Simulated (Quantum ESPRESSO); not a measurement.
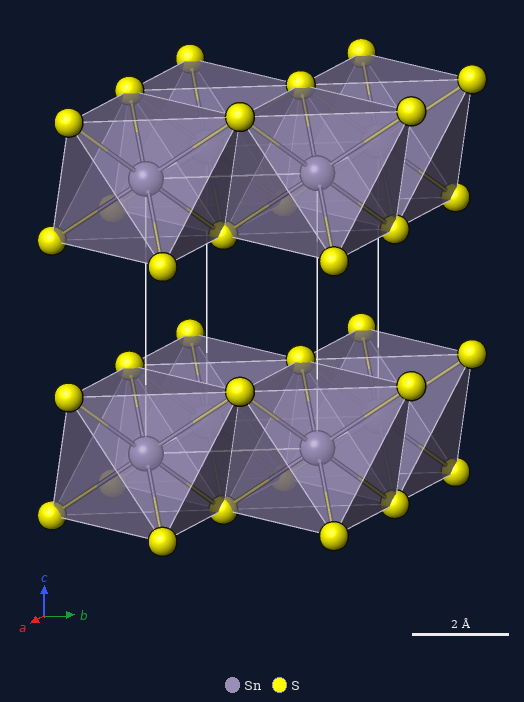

**Figure 1.** The input geometry (polyhedral view of the cell of the calculation, seen slightly off an axis; polyhedra are completed across the faces of the cell).

**SnS₂: band-structure run (part 1 of 2)**

- system: SnS₂ (P-3m1, 3 atoms in the cell)
- method: Kohn-Sham DFT of a periodic cell, LDA, PseudoDojo 0.4.1 SR LDA standard, no spin polarisation (Quantum ESPRESSO 7.5)

The structure derives from an entry of the Crystallography Open Database.

Output:
```
This program is part of the open-source Quantum ESPRESSO suite
     for quantum simulation of materials; please cite
         "P. Giannozzi et al., J. Phys.:Condens. Matter 21 395502 (2009);
         "P. Giannozzi et al., J. Phys.:Condens. Matter 29 465901 (2017);
         "P. Giannozzi et al., J. Chem. Phys. 152 154105 (2020);
          URL
     in publications or presentations arising from this work. More details at

     Message from routine setup:
     using ibrav=0 with symmetry is DISCOURAGED, use correct ibrav instead

     G-vector sticks info
     --------------------
     sticks:   dense  smooth     PW     G-vecs:    dense   smooth      PW
     Sum         931     931    265                37493    37493    5769

     Using Slab Decomposition

     bravais-lattice index     =            0
     lattice parameter (alat)  =       8.0000  a.u.
     unit-cell volume          =     454.1313 (a.u.)^3
     number of atoms/cell      =            3
     number of atomic types    =            2
     number of electrons       =        26.00
     number of Kohn-Sham states=           20
     kinetic-energy cutoff     =      72.0000  Ry
     charge density cutoff     =     288.0000  Ry
     scf convergence threshold =      6.0E-10
     mixing beta               =       0.5000
     number of iterations used =            8  plain     mixing
     Exchange-correlation= SLA  PW   NOGX NOGC
                           (   1   4   0   0   0   0   0)

     celldm(1)=   8.000000  celldm(2)=   0.000000  celldm(3)=   0.000000
     celldm(4)=   0.000000  celldm(5)=   0.000000  celldm(6)=   0.000000

     crystal axes: (cart. coord. in units of alat)
               a(1) = (   0.859589   0.000000   0.000000 )
               a(2) = (  -0.429795   0.744426   0.000000 )
               a(3) = (   0.000000   0.000000   1.386114 )

     reciprocal axes: (cart. coord. in units 2 pi/alat)
               b(1) = (  1.163346  0.671658 -0.000000 )
               b(2) = (  0.000000  1.343317  0.000000 )
               b(3) = (  0.000000 -0.000000  0.721441 )

     PseudoPot. # 1 for Sn read from file:
     Sn.upf
     Pseudo is Norm-conserving + core correction, Zval = 14.0
     Generated using ONCVPSP code by D. R. Hamann
     Using radial grid of 1608 points,  6 beta functions with:
                l(1) =   0
                l(2) =   0
                l(3) =   1
                l(4) =   1
                l(5) =   2
                l(6) =   2

     PseudoPot. # 2 for S  read from file:
     S.upf
     Pseudo is Norm-conserving + core correction, Zval =  6.0
     Generated using ONCVPSP code by D. R. Hamann
     Using radial grid of 1132 points,  6 beta functions with:
                l(1) =   0
                l(2) =   0
                l(3) =   1
                l(4) =   1
                l(5) =   2
                l(6) =   2

     atomic species   valence    mass     pseudopotential
     Sn               14.00   118.71000     Sn( 1.00)
     S                 6.00    32.06000     S ( 1.00)

     12 Sym. Ops., with inversion, found

   Cartesian axes

     site n.     atom                  positions (alat units)
         1        Sn     tau(   1) = (   0.0000000   0.0000000   0.0000000  )
         2        S      tau(   2) = (   0.4297946   0.2481420   1.0395856  )
         3        S      tau(   3) = (  -0.0000000   0.4962840   0.3465285  )

     number of k points=    40  Fermi-Dirac smearing, width (Ry)=  0.0037
                       cart. coord. in units 2pi/alat
        k(    1) = (   0.0000000   0.0000000   0.0000000), wk =   0.0062500
        k(    2) = (   0.0000000   0.0000000   0.1442883), wk =   0.0125000
        k(    3) = (   0.0000000   0.0000000   0.2885765), wk =   0.0125000
        k(    4) = (   0.0000000   0.1679146   0.0000000), wk =   0.0375000
        k(    5) = (   0.0000000   0.1679146   0.1442883), wk =   0.0375000
        k(    6) = (   0.0000000   0.1679146   0.2885765), wk =   0.0375000
        k(    7) = (   0.0000000   0.3358292   0.0000000), wk =   0.0375000
        k(    8) = (   0.0000000   0.3358292   0.1442883), wk =   0.0375000
        k(    9) = (   0.0000000   0.3358292   0.2885765), wk =   0.0375000
        k(   10) = (   0.0000000   0.5037438   0.0000000), wk =   0.0375000
        k(   11) = (   0.0000000   0.5037438   0.1442883), wk =   0.0375000
        k(   12) = (   0.0000000   0.5037438   0.2885765), wk =   0.0375000
        k(   13) = (   0.0000000  -0.6716584   0.0000000), wk =   0.0187500
        k(   14) = (   0.0000000  -0.6716584   0.1442883), wk =   0.0375000
        k(   15) = (   0.0000000  -0.6716584   0.2885765), wk =   0.0375000
        k(   16) = (   0.1454183   0.2518719   0.0000000), wk =   0.0375000
        k(   17) = (   0.1454183   0.2518719   0.1442883), wk =   0.0750000
        k(   18) = (   0.1454183   0.2518719   0.2885765), wk =   0.0750000
        k(   19) = (   0.1454183   0.4197865   0.0000000), wk =   0.0750000
        k(   20) = (   0.1454183   0.4197865   0.1442883), wk =   0.0750000
        k(   21) = (   0.1454183   0.4197865   0.2885765), wk =   0.0750000
        k(   22) = (   0.1454183   0.5877011   0.0000000), wk =   0.0750000
        k(   23) = (   0.1454183   0.5877011   0.1442883), wk =   0.0750000
        k(   24) = (   0.1454183   0.5877011   0.2885765), wk =   0.0750000
        k(   25) = (   0.2908366   0.5037438   0.0000000), wk =   0.0375000
        k(   26) = (   0.2908366   0.5037438   0.1442883), wk =   0.0750000
        k(   27) = (   0.2908366   0.5037438   0.2885765), wk =   0.0750000
        k(   28) = (   0.2908366   0.6716584   0.0000000), wk =   0.0375000
        k(   29) = (   0.2908366   0.6716584   0.1442883), wk =   0.0750000
        k(   30) = (   0.2908366   0.6716584   0.2885765), wk =   0.0750000
        k(   31) = (   0.0000000   0.1679146  -0.1442883), wk =   0.0375000
        k(   32) = (   0.0000000   0.1679146  -0.2885765), wk =   0.0375000
        k(   33) = (   0.0000000   0.3358292  -0.1442883), wk =   0.0375000
        k(   34) = (   0.0000000   0.3358292  -0.2885765), wk =   0.0375000
        k(   35) = (   0.0000000   0.5037438  -0.1442883), wk =   0.0375000
        k(   36) = (   0.0000000   0.5037438  -0.2885765), wk =   0.0375000
        k(   37) = (  -0.1454183   0.4197865  -0.1442883), wk =   0.0750000
        k(   38) = (  -0.1454183   0.4197865  -0.2885765), wk =   0.0750000
        k(   39) = (  -0.1454183   0.5877011  -0.1442883), wk =   0.0750000
        k(   40) = (  -0.1454183   0.5877011  -0.2885765), wk =   0.0750000

     Dense  grid:    37493 G-vectors     FFT dimensions: (  40,  40,  60)

     Initial potential from superposition of free atoms

     starting charge      25.9987, renormalised to      26.0000
     Starting wfcs are   17 randomized atomic wfcs +    3 random wfcs

     Self-consistent Calculation

     iteration #  1     ecut=    72.00 Ry     beta= 0.50
     Davidson diagonalization with overlap
     ethr =  1.00E-02,  avg # of iterations =  5.3

     Threshold (ethr) on eigenvalues was too large:
     Diagonalizing with lowered threshold

     Davidson diagonalization with overlap
     ethr =  4.52E-04,  avg # of iterations =  2.5

     total energy              =    -201.45008875 Ry
     estimated scf accuracy    <       0.11669545 Ry

     iteration #  2     ecut=    72.00 Ry     beta= 0.50
     Davidson diagonalization with overlap
     ethr =  4.49E-04,  avg # of iterations =  2.0

     total energy              =    -201.47271065 Ry
     estimated scf accuracy    <       0.02260676 Ry

     iteration #  3     ecut=    72.00 Ry     beta= 0.50
     Davidson diagonalization with overlap
     ethr =  8.69E-05,  avg # of iterations =  4.2

     total energy              =    -201.47747767 Ry
     estimated scf accuracy    <       0.00309753 Ry

     iteration #  4     ecut=    72.00 Ry     beta= 0.50
     Davidson diagonalization with overlap
     ethr =  1.19E-05,  avg # of iterations =  4.8

     total energy              =    -201.47777456 Ry
     estimated scf accuracy    <       0.00030221 Ry

     iteration #  5     ecut=    72.00 Ry     beta= 0.50
     Davidson diagonalization with overlap
     ethr =  1.16E-06,  avg # of iterations =  3.5

     total energy              =    -201.47778751 Ry
     estimated scf accuracy    <       0.00000559 Ry

     iteration #  6     ecut=    72.00 Ry     beta= 0.50
     Davidson diagonalization with overlap
     ethr =  2.15E-08,  avg # of iterations =  3.2

     total energy              =    -201.47779018 Ry
     estimated scf accuracy    <       0.00000032 Ry

     iteration #  7     ecut=    72.00 Ry     beta= 0.50
     Davidson diagonalization with overlap
     ethr =  1.24E-09,  avg # of iterations =  2.7

     total energy              =    -201.47779026 Ry
     estimated scf accuracy    <       0.00000004 Ry

     iteration #  8     ecut=    72.00 Ry     beta= 0.50
     Davidson diagonalization with overlap
     ethr =  1.70E-10,  avg # of iterations =  2.3

     total energy              =    -201.47779027 Ry
     estimated scf accuracy    <       0.00000001 Ry

     iteration #  9     ecut=    72.00 Ry     beta= 0.50
     Davidson diagonalization with overlap
     ethr =  4.80E-11,  avg # of iterations =  2.0

     total energy              =    -201.47779027 Ry
     estimated scf accuracy    <          6.9E-10 Ry

     iteration # 10     ecut=    72.00 Ry     beta= 0.50
     Davidson diagonalization with overlap
     ethr =  2.67E-12,  avg # of iterations =  2.8

     End of self-consistent calculation

          k = 0.0000 0.0000 0.0000 (  4685 PWs)   bands (ev):

   -14.3357 -14.3357 -14.2829 -14.2565 -14.2565  -7.3364  -5.1868   0.7949
     5.9098   5.9098   6.1985   6.1985   6.5874   8.2953  10.0349  11.8456
    11.8456  15.3618  15.9875  15.9875

          k = 0.0000 0.0000 0.1443 (  4698 PWs)   bands (ev):

   -14.3357 -14.3357 -14.2828 -14.2565 -14.2565  -7.2819  -5.3189   1.1180
     5.8100   5.8720   5.8720   6.2551   6.2551   8.8595  10.0647  11.7482
    11.7482  15.3868  15.7422  15.7422

          k = 0.0000 0.0000 0.2886 (  4698 PWs)   bands (ev):

   -14.3357 -14.3357 -14.2826 -14.2565 -14.2565  -7.1801  -5.5375   1.7771
     4.7496   5.8279   5.8279   6.3303   6.3303   9.4422  10.1038  11.5998
    11.5998  15.2080  15.4435  15.4435

          k = 0.0000 0.1679 0.0000 (  4684 PWs)   bands (ev):

   -14.3457 -14.3258 -14.2755 -14.2631 -14.2560  -7.1571  -5.0621   0.8421
     4.5596   5.3668   5.5348   6.4166   6.5752   9.1449  10.7396  11.5966
    12.1552  14.7858  15.5922  16.1661

          k = 0.0000 0.1679 0.1443 (  4683 PWs)   bands (ev):

   -14.3457 -14.3258 -14.2755 -14.2631 -14.2560  -7.1029  -5.1887   1.1029
     4.6436   5.4456   5.4871   6.0734   6.3051   9.2176  10.8396  11.7676
    12.2401  14.7040  15.2392  15.8119

          k = 0.0000 0.1679 0.2886 (  4693 PWs)   bands (ev):

   -14.3458 -14.3258 -14.2753 -14.2631 -14.2560  -7.0021  -5.3994   1.6220
     4.7666   4.9161   5.4771   5.7645   6.2791   9.3691  10.9102  12.0560
    12.1061  14.2944  15.2091  15.7032

          k = 0.0000 0.3358 0.0000 (  4682 PWs)   bands (ev):

   -14.3740 -14.3069 -14.2806 -14.2521 -14.2495  -6.6395  -4.7659   0.7267
     3.0092   4.3204   4.6564   6.3846   6.4231   9.0360  11.0685  12.5824
    12.7188  13.6046  15.1258  16.6576

          k = 0.0000 0.3358 0.1443 (  4700 PWs)   bands (ev):

   -14.3741 -14.3070 -14.2807 -14.2520 -14.2495  -6.5868  -4.8707   0.7371
     3.3820   4.3363   4.7300   5.9485   6.2808   8.6701  11.3427  12.8439
    13.2510  13.8614  15.0754  15.8586

          k = 0.0000 0.3358 0.2886 (  4691 PWs)   bands (ev):

   -14.3742 -14.3070 -14.2807 -14.2519 -14.2496  -6.4903  -5.0518   0.9204
     3.4236   4.7445   4.8083   5.2884   6.1509   8.6242  11.5747  12.9237
    13.0029  13.8541  15.3126  16.0203

          k = 0.0000 0.5037 0.0000 (  4696 PWs)   bands (ev):

   -14.4049 -14.2982 -14.2935 -14.2328 -14.2307  -5.8845  -4.5623  -0.0113
     2.3622   3.6797   4.1403   5.8769   6.3221   8.3609  11.0036  12.5566
    12.6019  13.8274  16.1092  16.9638

          k = 0.0000 0.5037 0.1443 (  4684 PWs)   bands (ev):

   -14.4050 -14.2982 -14.2936 -14.2328 -14.2306  -5.8388  -4.6193  -0.1334
     2.4663   3.9994   4.2029   5.7133   6.1799   8.0367  11.1151  12.9131
    13.0200  13.8165  15.6965  16.7439

          k = 0.0000 0.5037 0.2886 (  4693 PWs)   bands (ev):

   -14.4051 -14.2982 -14.2936 -14.2328 -14.2305  -5.7558  -4.7311  -0.1380
     2.2142   4.2943   4.6789   5.5271   5.9956   7.9682  11.3330  12.5973
    13.1978  13.2879  16.4414  17.1582

          k = 0.0000-0.6717 0.0000 (  4694 PWs)   bands (ev):

   -14.4180 -14.2986 -14.2970 -14.2232 -14.2218  -5.3362  -4.6653  -0.4505
     2.0958   3.7546   3.9550   5.4652   6.2717   8.1385  10.8546  12.3164
    12.5412  14.0660  16.7047  17.4100

          k = 0.0000-0.6717 0.1443 (  4674 PWs)   bands (ev):

   -14.4181 -14.2986 -14.2971 -14.2232 -14.2217  -5.3031  -4.6858  -0.5145
     1.9140   4.0074   4.0214   5.7334   6.1464   7.9198  10.9116  12.6129
    12.8088  13.2262  16.5131  17.8647

          k = 0.0000-0.6717 0.2886 (  4686 PWs)   bands (ev):

   -14.4183 -14.2987 -14.2971 -14.2232 -14.2216  -5.2421  -4.7268  -0.6086
     1.6618   4.1032   4.5852   5.8544   5.9400   7.8504  11.0741  12.0461
    12.8490  13.2955  16.7446  18.1622

          k = 0.1454 0.2519 0.0000 (  4695 PWs)   bands (ev):

   -14.3608 -14.3169 -14.2723 -14.2650 -14.2493  -6.8075  -4.8493   0.8204
     3.6242   3.9138   5.6727   5.7755   6.5533   9.4170  11.6256  11.6298
    12.6582  14.0207  14.5854  16.6094

          k = 0.1454 0.2519 0.1443 (  4686 PWs)   bands (ev):
```

Cost: a run of the LDA band structure behind this (3 atoms in its input) took 2.1 min (wall time) on one thread of Arm Neoverse V2. The host was shared with other jobs.
